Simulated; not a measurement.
**Geometry relaxation, with input and output: MoS2**

System: MoS2 (3 atoms in the cell).
Method: DFT PBEsol, scalar-relativistic, plane waves, PAW, no spin polarisation.

The structure derives from a Materials Project entry. Figures and captions count atoms from 1; the log counts them from 0 in places.

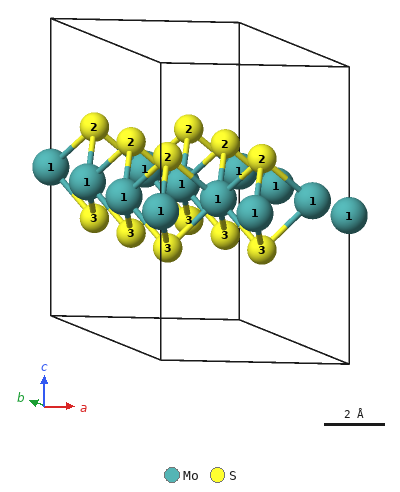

**Figure 1.** The starting structure (ball-and-stick view of the 2 × 3 repeat of the cell, with the vacuum cut short, seen slightly off an axis; atoms are numbered from 1 in the order of the input). Near neighbours in the crystal (not all of them lie inside the picture): Mo has 6 S at 2.41 Å; S has 3 Mo at 2.41 Å.

**Results in brief**

| quantity | value |
| --- | --- |
| outcome | converged |
| space group (tolerance 0.01 Å) | P-6m2 (187) |
| electrons treated | 26 |
| free energy | −6670.1422 eV |
| Fermi energy | 0.751 eV |
| gap on the k-point mesh | 1.80 eV |
| pressure | −0.02 GPa |
| final volume | 148.18 Å³ |
| largest force (length of the vector) at the end | 0.001 eV/Å |
| final cell | a = 3.142 Å, b = 3.142 Å, c = 17.337 Å, α = 90.00°, β = 90.00°, γ = 120.00° |
| hardware | 1 thread of Arm Neoverse V1, 24 GiB of memory available, shared host |
| wall time | 43 s |
| peak memory | 0.47 GiB |

**Input file**
```yaml
crystal:
  lattice:
    - [3.1841260822, 0.0, 0.0]
    - [-1.5920630411, 2.757534076, 0.0]
    - [0.0, 0.0, 17.33459995]
  atoms:
    - { symbol: Mo, position: [0.0, 0.0, 0.0] }
    - { symbol: S, position: [0.33333333, 0.66666667, 0.08949298] }
    - { symbol: S, position: [0.33333333, 0.66666667, 0.91050702] }
basis:
  ecutwfc: 420
kpoints:
  mp_grid: { grid: [12, 12, 2] }
hamiltonian:
  xc: pbesol
scf:
  occupations: { method: gaussian, width: 0.02 }
output:
  forces: true
  stress: true
  eigenvalues: true
  write_density: true
  write_potential: true
  elf: true
  volumetric_format: npy
relax:
  adjacent_minimum: "off"
  f_tol: 0.005
  max_steps: 80
  cell: { stress_tol: 0.05 }
```

Launch command:
```bash
dft run input.yaml --threads 1 --pin off --max-ram 2560MiB --backend cpu --events-out ev --progress --plain --runs-dir out
```

**Output**
```
Engine: dft, aarch64-unknown-linux-gnu
Pseudopotentials: kind: paw
Pseudopotential: Mo, paw, valence charge 14, recommended cutoff 420 eV (normal), Mo.paw
Pseudopotential: S, paw, valence charge 6, recommended cutoff 420 eV (normal), S.paw
Functional definition: PBEsol
  exchange = pbesol_x
  correlation = pbesol_c
Crystal: 3 atoms, lattice volume = 152.204 Å³
Basis set: ecut = 420 eV, 3021 PW (Γ), exchange–correlation on 48×48×240 points (8 copies of the dense FFT grid, shifted against one another)
Bands: 17, of which v1, the nominal top of the filled ones, is band 13 counted from 1 (12 counted from 0)
Symmetry: 12 space group operations
Space group: P-6m2 (ITA 187), of the structure as read, at distance tolerance 5.3e-5 Å
k-points: 38 of 288 (time reversal used)
Non-local potential: Mo, projectors of the file, l = 0: 3, l = 1: 2, l = 2: 2, l = 3: 1
Non-local potential: S, projectors of the file, l = 0: 2, l = 1: 2, l = 2: 2
PAW form: soft (Blöchl's): semilocal exchange-correlation on the pseudo side does not see the compensation charge
PAW frozen core: Mo, regenerated for the run's functional, and the local potential with it (the file was generated under x = pbe(κ = 0.804, μ = 0.2195149727645171), c = pbe(β = 0.06672455060314922))
PAW frozen core: S, regenerated for the run's functional, and the local potential with it (the file was generated under x = pbe(κ = 0.804, μ = 0.2195149727645171), c = pbe(β = 0.06672455060314922))
PAW one-centre angular grid: Mo, 590 points (default); XC on 64 Gauss nodes
PAW one-centre angular grid: S, 110 points (default); XC on 64 Gauss nodes
Initial density: superposition of atomic densities (neutral atoms: chi_scale 0, normalization atom), corrected by the library's trained network
Initial wavefunctions: pseudopotential atomic-orbital guess
Functional: x = pbesol(κ = 0.804, μ = 0.12345679012345678), c = pbesol(β = 0.046)
SCF iter   1: F=—  HF=-6670.120814 eV  |F-HF|=—  |Δ(HF+E_count)|=         —  Δρ=4.26e-3  dr2=3.34e-2  ethr=1.77e-3  ⟨swp⟩=10.0  Hψ=4666  notcnv=0
preconditioner: auto → none  [insulator: Δε(μ)=1.545 eV  Ē_g=8.043 eV  σ=0.020 eV  W_gap=1.00  n_scr=10 (ndim 8)  ℏωp=12.8 eV  f_vac=0.618  D(μ)=0.00/eV (n_scr^D=0)  ε∞_Penn≈3.5]
SCF iter   2: F=—  HF=-6670.139110 eV  |F-HF|=—  |Δ(HF+E_count)|=   1.83e-2  Δρ=5.37e-3  dr2=1.29e-1  ethr=1.29e-4  ⟨swp⟩=3.5  Hψ=1699  notcnv=0
SCF iter   3: F=—  HF=-6670.122589 eV  |F-HF|=—  |Δ(HF+E_count)|=   1.65e-2  Δρ=1.75e-3  dr2=6.06e-3  ethr=1.29e-4  ⟨swp⟩=3.0  Hψ=1192  notcnv=0
SCF iter   4: F=—  HF=-6670.123488 eV  |F-HF|=—  |Δ(HF+E_count)|=   8.98e-4  Δρ=4.72e-4  dr2=1.24e-4  ethr=2.33e-5  ⟨swp⟩=2.3  Hψ=990  notcnv=0
SCF iter   5: F=—  HF=-6670.123639 eV  |F-HF|=—  |Δ(HF+E_count)|=   1.52e-4  Δρ=5.48e-5  dr2=5.47e-6  ethr=4.78e-7  ⟨swp⟩=2.2  Hψ=1016  notcnv=0
SCF iter   6: F=—  HF=-6670.123580 eV  |F-HF|=—  |Δ(HF+E_count)|=   5.92e-5  Δρ=1.36e-5  dr2=1.35e-7  ethr=2.10e-8  ⟨swp⟩=2.8  Hψ=1231  notcnv=0
SCF iter   7: F=-6670.123580 eV  HF=-6670.123580 eV  |F-HF|=1.48e-8  |Δ(HF+E_count)|=   1.08e-7  Δρ=2.10e-6  dr2=3.84e-9  ethr=3.85e-10  ⟨swp⟩=13.0  Hψ=5719  notcnv=0
SCF 1 converged in 7 iterations: F = -6670.123580 eV  dr2 = 3.84e-9
  greatest PAW one-centre occupation: 0.999 electrons in one spin orbital (limit 2), on the Mo atom at site 0 (counted from 0), in its partial waves of l = 0
relax step   1: F+E_penalty+E_count = -6670.12358038 eV  Δ(F+E_penalty+E_count) = +0.000e0 eV  max|allowed force component| = 1.482e-1 eV/Å  Δτ_max = 0.0000 Å  P = -1.153 GPa  Ω = 152.204 Å³  (7 SCF iters, dr2 threshold 1.00e-7 eV, accepted)
Crystal: 3 atoms, lattice volume = 145.623 Å³
Basis set: ecut = 420 eV, 2829 PW (Γ), exchange–correlation on 48×48×240 points (8 copies of the dense FFT grid, shifted against one another)
Initial density: handed on by an earlier stage of this run
Initial wavefunctions: those handed on with the density
iter 1 solved again at ethr=4.56e-5 eV; its pass at ethr=3.10e-3 eV (dr2=1.19e-2 eV) is discarded
SCF iter   1: F=—  HF=-6670.137344 eV  |F-HF|=—  |Δ(HF+E_count)|=         —  Δρ=2.02e-3  dr2=1.38e-2  ethr=4.56e-5  ⟨swp⟩=2.8  Hψ=5439  notcnv=0
preconditioner: auto → none  [insulator: Δε(μ)=1.900 eV  Ē_g=8.247 eV  σ=0.020 eV  W_gap=1.00  n_scr=10 (ndim 8)  ℏωp=13.1 eV  f_vac=0.614  D(μ)=0.00/eV (n_scr^D=0)  ε∞_Penn≈3.5]
SCF iter   2: F=—  HF=-6670.138546 eV  |F-HF|=—  |Δ(HF+E_count)|=   1.20e-3  Δρ=2.48e-3  dr2=3.24e-2  ethr=4.56e-5  ⟨swp⟩=3.7  Hψ=1439  notcnv=0  recentre
SCF iter   3: F=—  HF=-6670.134914 eV  |F-HF|=—  |Δ(HF+E_count)|=   3.63e-3  Δρ=1.19e-3  dr2=5.27e-3  ethr=4.56e-5  ⟨swp⟩=3.0  Hψ=1196  notcnv=0
SCF iter   4: F=—  HF=-6670.134100 eV  |F-HF|=—  |Δ(HF+E_count)|=   8.15e-4  Δρ=4.52e-4  dr2=1.49e-4  ethr=2.03e-5  ⟨swp⟩=1.9  Hψ=1031  notcnv=0
SCF iter   5: F=—  HF=-6670.134062 eV  |F-HF|=—  |Δ(HF+E_count)|=   3.76e-5  Δρ=5.43e-5  dr2=7.15e-6  ethr=5.73e-7  ⟨swp⟩=2.6  Hψ=1282  notcnv=0
SCF iter   6: F=-6670.134061 eV  HF=-6670.134062 eV  |F-HF|=3.35e-8  |Δ(HF+E_count)|=   3.56e-7  Δρ=2.11e-5  dr2=2.65e-7  ethr=1.15e-9  ⟨swp⟩=12.3  Hψ=6453  notcnv=0
SCF 2 converged in 6 iterations: F = -6670.134061 eV  dr2 = 2.65e-7
relax step   2: F+E_penalty+E_count = -6670.13406149 eV  Δ(F+E_penalty+E_count) = -1.048e-2 eV  max|allowed force component| = 1.770e-1 eV/Å  Δτ_max = 0.0251 Å  P = +0.234 GPa  Ω = 145.623 Å³  energy of the carried Pulay correction = +1.828e-4 eV  (6 SCF iters, dr2 threshold 3.00e-7 eV, accepted)
Crystal: 3 atoms, lattice volume = 148.179 Å³
Basis set: ecut = 420 eV, 2865 PW (Γ), exchange–correlation on 48×48×240 points (8 copies of the dense FFT grid, shifted against one another)
iter 1 solved again at ethr=8.51e-6 eV; its pass at ethr=3.10e-3 eV (dr2=2.21e-3 eV) is discarded
SCF iter   1: F=—  HF=-6670.142926 eV  |F-HF|=—  |Δ(HF+E_count)|=         —  Δρ=1.05e-3  dr2=2.08e-3  ethr=8.51e-6  ⟨swp⟩=2.3  Hψ=5198  notcnv=0
preconditioner: auto → none  [insulator: Δε(μ)=1.796 eV  Ē_g=8.204 eV  σ=0.020 eV  W_gap=1.00  n_scr=10 (ndim 8)  ℏωp=12.9 eV  f_vac=0.618  D(μ)=0.00/eV (n_scr^D=0)  ε∞_Penn≈3.5]
SCF iter   2: F=—  HF=-6670.142466 eV  |F-HF|=—  |Δ(HF+E_count)|=   4.60e-4  Δρ=5.23e-4  dr2=8.72e-4  ethr=7.99e-6  ⟨swp⟩=2.1  Hψ=1082  notcnv=0
SCF iter   3: F=—  HF=-6670.142551 eV  |F-HF|=—  |Δ(HF+E_count)|=   8.52e-5  Δρ=6.02e-4  dr2=1.54e-3  ethr=3.35e-6  ⟨swp⟩=2.0  Hψ=1017  notcnv=0
SCF iter   4: F=—  HF=-6670.142333 eV  |F-HF|=—  |Δ(HF+E_count)|=   2.18e-4  Δρ=2.03e-4  dr2=3.52e-5  ethr=3.35e-6  ⟨swp⟩=2.0  Hψ=847  notcnv=0
SCF iter   5: F=—  HF=-6670.142277 eV  |F-HF|=—  |Δ(HF+E_count)|=   5.68e-5  Δρ=3.47e-5  dr2=7.12e-7  ethr=1.35e-7  ⟨swp⟩=2.1  Hψ=993  notcnv=0
SCF iter   6: F=-6670.142277 eV  HF=-6670.142277 eV  |F-HF|=3.28e-8  |Δ(HF+E_count)|=   3.99e-7  Δρ=9.64e-6  dr2=6.32e-8  ethr=1.15e-9  ⟨swp⟩=13.8  Hψ=6143  notcnv=0
SCF 3 converged in 6 iterations: F = -6670.142277 eV  dr2 = 6.32e-8
relax step   3: F+E_penalty+E_count = -6670.14227693 eV  Δ(F+E_penalty+E_count) = -8.215e-3 eV  max|allowed force component| = 8.502e-4 eV/Å  Δτ_max = 0.0185 Å  P = -0.023 GPa  Ω = 148.179 Å³  energy of the carried Pulay correction = +1.109e-4 eV  (6 SCF iters, dr2 threshold 3.00e-7 eV, accepted)
Initial wavefunctions: pseudopotential atomic-orbital guess (no wavefunctions were taken with the density)
iter 1 solved again at ethr=1.01e-7 eV; its pass at ethr=3.10e-3 eV (dr2=2.62e-5 eV) is discarded
SCF iter   1: F=—  HF=-6670.142212 eV  |F-HF|=—  |Δ(HF+E_count)|=         —  Δρ=2.32e-5  dr2=1.74e-7  ethr=1.01e-7  ⟨swp⟩=4.6  Hψ=7295  notcnv=0
preconditioner: auto → none  [insulator: Δε(μ)=1.803 eV  Ē_g=8.210 eV  σ=0.020 eV  W_gap=1.00  n_scr=10 (ndim 8)  ℏωp=12.9 eV  f_vac=0.618  D(μ)=0.00/eV (n_scr^D=0)  ε∞_Penn≈3.5]
SCF iter   2: F=—  HF=-6670.142165 eV  |F-HF|=—  |Δ(HF+E_count)|=   4.67e-5  Δρ=1.07e-5  dr2=3.94e-8  ethr=6.68e-10  ⟨swp⟩=2.3  Hψ=1162  notcnv=0
SCF iter   3: F=—  HF=-6670.142165 eV  |F-HF|=—  |Δ(HF+E_count)|=   3.23e-8  Δρ=7.45e-6  dr2=2.21e-7  ethr=1.51e-10  ⟨swp⟩=2.3  Hψ=1033  notcnv=0  recentre
SCF iter   4: F=—  HF=-6670.142165 eV  |F-HF|=—  |Δ(HF+E_count)|=   3.01e-8  Δρ=2.01e-6  dr2=4.82e-9  ethr=1.51e-10  ⟨swp⟩=2.7  Hψ=1195  notcnv=0
SCF iter   5: F=—  HF=-6670.142165 eV  |F-HF|=—  |Δ(HF+E_count)|=  4.82e-11  Δρ=6.55e-7  dr2=1.24e-10  ethr=1.85e-11  ⟨swp⟩=2.2  Hψ=828  notcnv=0
SCF iter   6: F=-6670.142165 eV  HF=-6670.142165 eV  |F-HF|=3.64e-12  |Δ(HF+E_count)|=  1.01e-10  Δρ=5.31e-8  dr2=1.57e-12  ethr=1.00e-12  ⟨swp⟩=8.7  Hψ=3923  notcnv=0
SCF 4 converged in 6 iterations: F = -6670.142165 eV  dr2 = 1.57e-12
relax step   4: F+E_penalty+E_count = -6670.14216546 eV  Δ(F+E_penalty+E_count) = +1.115e-4 eV  max|allowed force component| = 8.508e-4 eV/Å  Δτ_max = 0.0000 Å  P = -0.023 GPa  Ω = 148.179 Å³  stress off target by 3.25e-2 GPa  SCF on the basis re-selected at this cell (its energy is not comparable with the rows above)  (6 SCF iters)
```

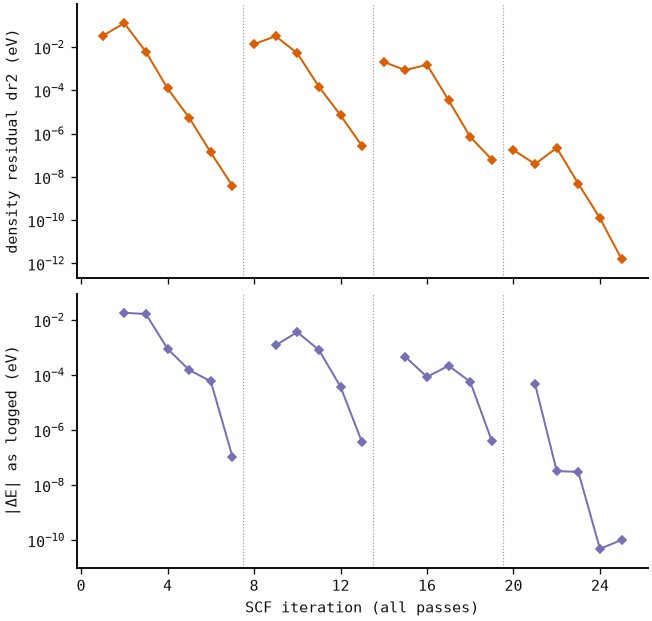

**Figure 2.** Convergence of the self-consistent field: density residual dr2 and size of the energy change against the SCF iteration. The dotted lines part the SCF passes of the relaxation: geometry steps, rejected trials and re-solves on a re-selected basis. The passes take 7, 6, 6 and 6 iterations.

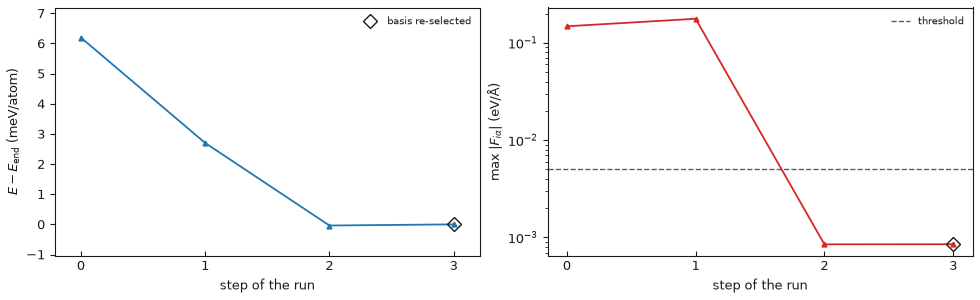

**Figure 3.** Progress of the relaxation, step by step (the first geometry is step 0 here and step 1 in the log).

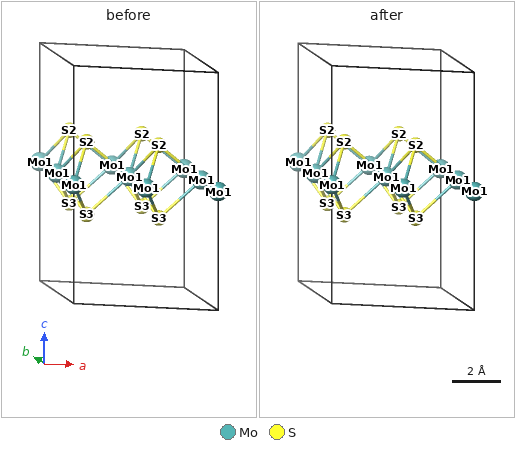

**Figure 4.** Before (left) and after (right) the relaxation, at one scale (ball-and-stick view of the 2 × 2 repeat of the cell, with the vacuum cut short, seen slightly off an axis). The largest moves relative to the cell, 0.007 Å, are those of S2 and S3. Mo stays in place. In the plane the drawn cell goes a 6.368 → 6.283 Å (−1.3 %), b 6.368 → 6.283 Å (−1.3 %). Distances before and after: Mo1–S2 2.405 → 2.391 Å. The space group stays P-6m2 (No. 187). The energy falls by 6.2 meV per atom in 2 geometry steps. Largest force component: 0.15 eV/Å at the start, 0.00085 eV/Å at the end. A last SCF at the same geometry on a re-selected plane-wave basis shifts the energy by +0.0 meV per atom. (Atoms are counted from 1 in the order of the input.)

```
basis re-selected at this cell: Δ(F+E_penalty+E_count) = +1.115e-4 eV, ΔP = +0.000 GPa vs the last step (what re-selecting the basis moved, of the pressure what is left beyond the Pulay correction that the steps carried, after the strain that the cell walked since its last selection, with what the two solves' SCF thresholds leave and, on support functions, any second-order correction that the steps lacked; it is no measure of the basis error at this ecutwfc). This SCF's stress stands 3.25e-2 GPa from its target on what of the cell is left free (relax.cell.stress_tol is 5.00e-2 GPa) and its largest allowed force component is 8.51e-4 eV/Å (relax.f_tol is 5.00e-3 eV/Å): within both
SCF converged after 6 iterations
Free energy (F): -6670.142165 eV
Harris-Foulkes:  -6670.142165 eV  (|F-HF|=3.64e-12)
Internal energy: -6670.142165 eV  (E = F + TS)
E sigma→0 (E₀):  -6670.142165 eV
Fermi energy:    0.750975 eV
--- Per-component energies (eV) ---
  E_band       = -425.437000
  E_kinetic    = 656.602342
  E_local      = -13351.045496  (includes V_loc(G=0)·N_el)
  E_nonlocal   = 201.394541
  E_hartree    = 6313.431863
  E_xc         = -375.663623
  E_vxc        = -404.516076  (∫ρ·V_xc dr)
  E_paw        = -4311.917104  (= ΣΔE_a)
  E_vpaw       = -154.736044  (= ΣTr[D̂ρ^β])
  E_aug_tail   = 0.000031  (compensation charges beyond the density's cutoff)
  E_ewald      = 4196.722083
  E_core_change = 0.333198  (= ΣΔE_core)
  E_smearing   = -0.000000  (= −TS)
  E_closure    = -0.000000  (closes the sum)
  Σ components = -6670.142165   (vs F -6670.142165, Δ=0.00e0)
--- Forces (eV/Å), atoms counted from 1 ---
  atom   1  Mo     0.00000000     0.00000000     0.00000000
  atom   2  S      0.00000000     0.00000000    -0.00085083
  atom   3  S      0.00000000     0.00000000     0.00085083
  max |Σ_I F_I| component: 1.30e-16 eV/Å
--- Stress (GPa, compression-positive) ---
       -0.032526      -0.000000       0.000000
        0.000000      -0.032526       0.000000
        0.000000       0.000000      -0.002806
  P = ⅓ Tr σ = -0.0226 GPa (-0.226 kbar)
--- Band table (eV; the first three rows and the last of 38) ---
  k-point 0: bands = ["-60.8529", "-35.0596", "-34.7947", "-34.7947", "-14.3745", "-13.0079", "-5.9177", "-2.7692", "-2.7692", "-1.9937", "-1.6105", "-1.6105", "-0.2182", "2.7446", "2.7446", "3.0220", "3.0220"]
  k-point 1: bands = ["-60.8529", "-35.0596", "-34.7947", "-34.7947", "-14.3745", "-13.0079", "-5.9177", "-2.7692", "-2.7692", "-1.9938", "-1.6105", "-1.6105", "-0.2182", "2.7446", "2.7446", "3.0220", "3.0220"]
  k-point 2: bands = ["-60.8499", "-35.0537", "-34.8245", "-34.8014", "-14.2649", "-12.9633", "-5.7945", "-3.0084", "-2.6545", "-2.4724", "-1.7832", "-1.2965", "-0.2615", "2.5974", "2.7107", "2.8966", "2.9342"]
  k-point 37: bands = ["-60.8019", "-35.1202", "-35.0702", "-34.9598", "-12.0569", "-12.0332", "-5.7398", "-4.8724", "-4.3471", "-3.7120", "-3.0931", "-2.3228", "-0.1504", "1.6523", "2.9079", "3.5631", "4.9750"]
--- Relaxed structure (3 steps of the walk, 3 accepted, 1 SCFs on fresh bases) ---
  F+E_penalty+E_count = -6670.14216546 eV   max|allowed force component| = 8.508e-4 eV/Å   (the final SCF, on the basis selected at the relaxed cell)
  cell:  # Å, volume = 148.1789 Å³
    - [3.141500277482802, 0.0, 0.0]
    - [-1.570750138741401, 2.7206190462959694, 0.0]
    - [0.0, 0.0, 17.337304748468902]
  atoms:
    - { symbol: Mo, position: [3.7007434429898756e-17, 3.289549685743081e-17, 6.671525853804727e-20] }
    - { symbol: S, position: [0.3333333333333334, 0.6666666666666667, 0.08986905514894704] }
    - { symbol: S, position: [0.3333333333333334, 0.6666666666666667, 0.9101309448510528] }
```

**Trajectory as extended XYZ (Å, eV, eV/Å), 4 frames, from step=1 to step=4**
```
3
Lattice="3.1841 0.0000 0.0000 -1.5921 2.7575 0.0000 0.0000 0.0000 17.3346" Properties=species:S:1:pos:R:3:forces:R:3 step=1 energy=-6670.12358 pressure_GPa=-1.15
Mo    0.0000    0.0000    0.0000    0.0000   0.0000   0.0000
S     0.0000    1.8384    1.5513    0.0000   0.0000  -0.1482
S     0.0000    1.8384   15.7833    0.0000   0.0000   0.1482
3
Lattice="3.1141 0.0000 0.0000 -1.5571 2.6969 0.0000 0.0000 0.0000 17.3393" Properties=species:S:1:pos:R:3:forces:R:3 step=2 energy=-6670.13406 pressure_GPa=0.23
Mo    0.0000    0.0000    0.0000    0.0000   0.0000   0.0000
S     0.0000    1.7979    1.5768    0.0000   0.0000  -0.1770
S     0.0000    1.7979   15.7625    0.0000   0.0000   0.1770
3
Lattice="3.1415 0.0000 0.0000 -1.5708 2.7206 0.0000 0.0000 0.0000 17.3373" Properties=species:S:1:pos:R:3:forces:R:3 step=3 energy=-6670.14228 pressure_GPa=-0.02
Mo    0.0000    0.0000    0.0000    0.0000   0.0000   0.0000
S     0.0000    1.8137    1.5581    0.0000   0.0000  -0.0008
S     0.0000    1.8137   15.7792    0.0000   0.0000   0.0008
3
Lattice="3.1415 0.0000 0.0000 -1.5708 2.7206 0.0000 0.0000 0.0000 17.3373" Properties=species:S:1:pos:R:3:forces:R:3 step=4 energy=-6670.14217 pressure_GPa=-0.02
Mo    0.0000    0.0000    0.0000    0.0000   0.0000   0.0000
S     0.0000    1.8137    1.5581    0.0000   0.0000  -0.0009
S     0.0000    1.8137   15.7792    0.0000   0.0000   0.0009
```

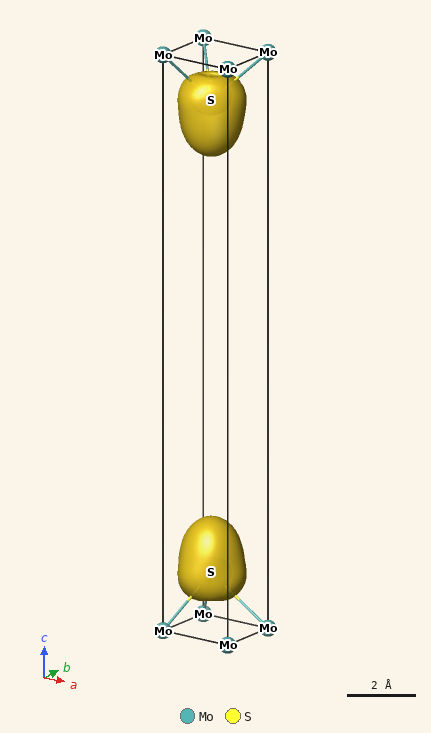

**Figure 5.** Isosurface of the ELF at 0.75 (yellow), seen slightly off an axis. Only the valence region is drawn (cores and ρ < 0.01 e/Å³ removed). Sticks mark near contacts. The outline is the cell set on symmetry axes. Values along some short contacts: Mo–S (2.39 Å): the ELF is about 0.45 at the midpoint. The fields are those of the smooth PAW valence density.

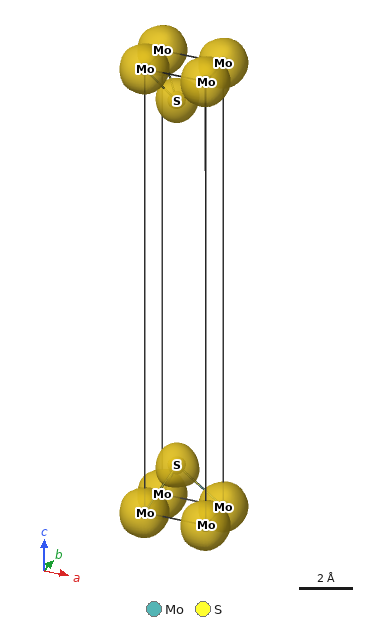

**Figure 6.** Isosurface of the valence charge density (pseudo) at 0.8 e/Å³ (yellow), seen slightly off an axis. Sticks mark near contacts. The outline is the cell set on symmetry axes. At this value the density breaks into separate islands; it holds about 55 % of the electrons treated as valence (semicore included). It is pinched off along the Mo–S (2.39 Å) contacts. On the grid the lowest density along these lines, outside the cores, is 0.62 e/Å³ (Mo–S, 2.39 Å).
